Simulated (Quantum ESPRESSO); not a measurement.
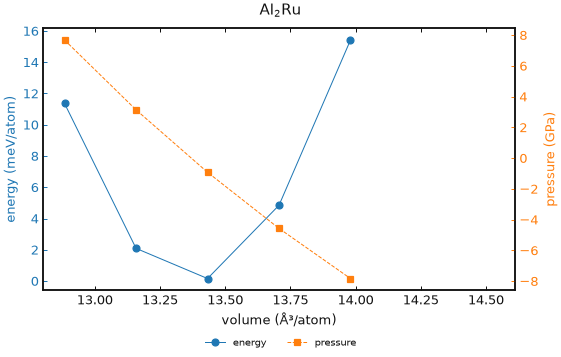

The plot gives the computed energy and pressure against volume for Al₂Ru, space group I4/mmm (No. 139).

Cell as given: a = 4.764 Å, b = 4.764 Å, c = 4.764 Å, α = 141.76°, β = 141.76°, γ = 55.19°; 3 atoms.

Method: plane-wave DFT, no spin polarisation; energies at scaled volumes of the given cell, shape and fractions fixed, counted from the fit's minimum, third-order Birch-Murnaghan fit (Quantum ESPRESSO 7.5). Level: LDA.

- k mesh: 12×12×12
- occupations: Fermi–Dirac
- smearing width: 0.05 eV
- potentials: GBRV 1.5 LDA
- wave cutoff: 612.3 eV
- density cutoff: 4898 eV

The points at volume 14.25 Å³/atom and 14.53 Å³/atom are left out of the plot. What values does the calculation give there?

```csv
volume (Å³/atom),energy (meV/atom),pressure (GPa)
14.25,31.27,-10.75
14.53,51.85,-13.35
```

Note: the atomic fractions, and in a volume scan the shape, are frozen while scaling, which makes layered, chain and framework solids too stiff.

The LDA equation of state behind this (3 atoms in its input) took 6.1 min of wall time on 2 MPI ranks of Arm Neoverse V2. The command was `OMP_NUM_THREADS=1 mpirun -n 2 pw.x -nk 2 -in pw.in > pw.out`. The host was shared with other jobs.
